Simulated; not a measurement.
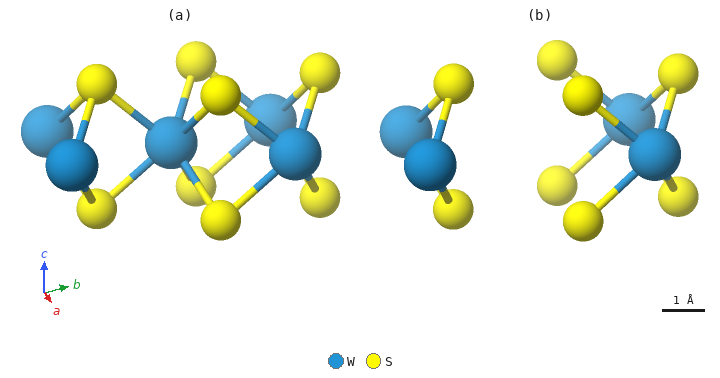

Left: perfect WS2. Right: the same region with one point defect, after relaxing the atoms in a supercell of 48 sites. A ball-and-stick model of the atoms within 4.6 Å of one point, in a slice 4.2 Å thick across the line of sight, seen slightly off an axis.

Method: DFT PBE, scalar-relativistic, plane waves, PAW. Set-up: plane-wave cutoff 420 eV; k-point mesh 1 × 1 × 1; occupations gaussian; smearing width 0.01 eV; collinear spin. The cell is small and the k-mesh coarse, so the numbers are rough. The axes drawn are those of the host's conventional cell.

Question: Which defect is it?

Answer: A tungsten atom is taken out (a vacancy).

The charge state of the cell is 0.

Question: How does the lattice respond?

Answer: Around the empty W site the host had 6 S at 2.42 Å; after relaxation the nearest atoms are 6 S at 2.49 Å. Of the host's atoms, a sulfur atom moves furthest from its site, by 0.09 Å. The cell ends without a net magnetic moment. Relaxing the atoms from the host's sites lowers the energy by 0.25 eV. At a tolerance of 0.02 Å the relaxed supercell has space group R3m.

Limits of the set-up: without a dispersion correction the spacing of layers or molecules that only dispersion holds together is unreliable.

Wall-clock times, where recorded: PBE single point (48 atoms), 11 s; PBE relaxation (47 atoms), 4.2 min. They ran on 4 threads of Arm Neoverse N1. Launch command: `dft run input.yaml --threads 4 --pin off --max-ram 8192MiB --backend cpu --events-out ev --progress --plain --runs-dir out`. This isn't a like-for-like benchmark. The machines were shared, so the times are rough. The program was a development build.
